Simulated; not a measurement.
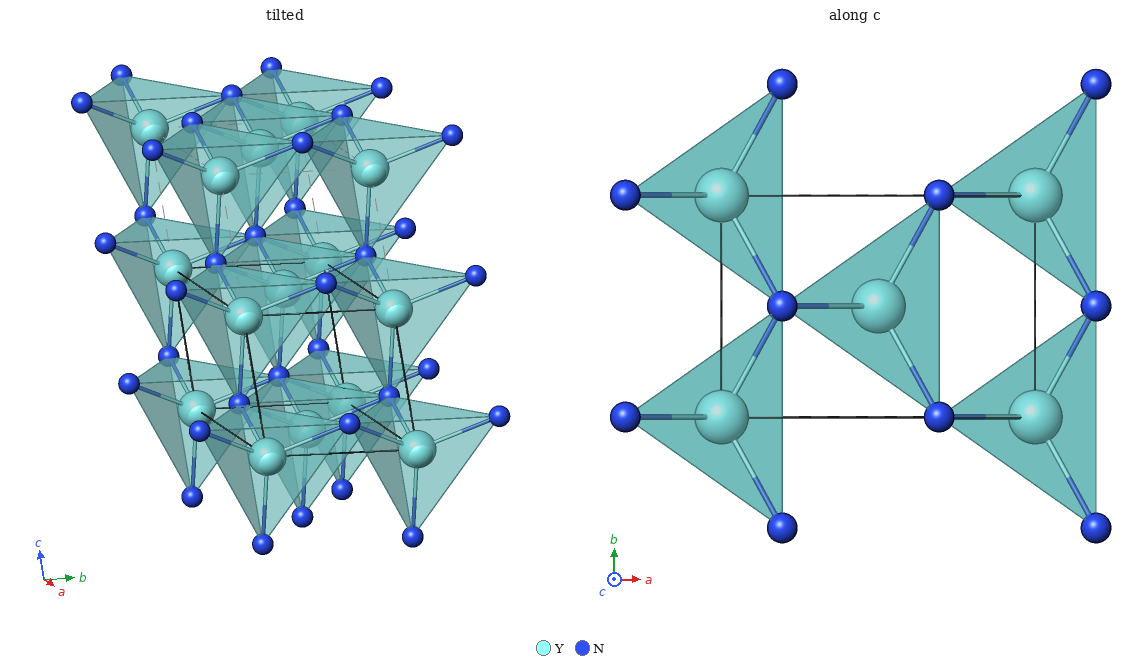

Polyhedral representation of a periodic structure, projected slightly off an axis and along the c axis. The solid frame is a single conventional unit cell within a 1×1×2 block. Some neighbours outside the box are added.

YN, space group Cm (No. 8), a = 6.49 Å, b = 3.74 Å, c = 3.74 Å, α = 90.00°, β = 125.26°, γ = 90.00°.

Method used: DFT r2SCAN, scalar-relativistic, plane waves, PAW. It ran with a cutoff energy of 500 eV, k-points about 0.21 Å⁻¹ apart, Gaussian smearing of 0.05 eV, no spin polarisation.

> What is the electronic character?

A semiconductor at this level, with a gap of 1.97 eV on the k-mesh (the true edges may lie between mesh points, so the gap can be somewhat smaller).

> Would the cell expand or shrink if it could?

The computed pressure is 3.6 GPa (compressed: it would expand). The stress isn't hydrostatic: its largest component is 7.4 GPa in size.

The structure comes from a structure listed in the Materials Project. The cell was then strained or its atoms displaced on purpose. It was the input of a calculation with the program.

At this level of theory the cell isn't at rest (force components up to 1.7 eV/Å), so its distances can differ from those at equilibrium, the more so the softer the solid.

Timing: the r2SCAN single point behind this (2 atoms in its input) took 11 s of wall time on one thread (processor not recorded). The command was `dft run input.yaml --threads 1 --pin off --max-ram 1228MiB --backend cpu --events-out ev --progress --plain --runs-dir out`. The program was a development build.
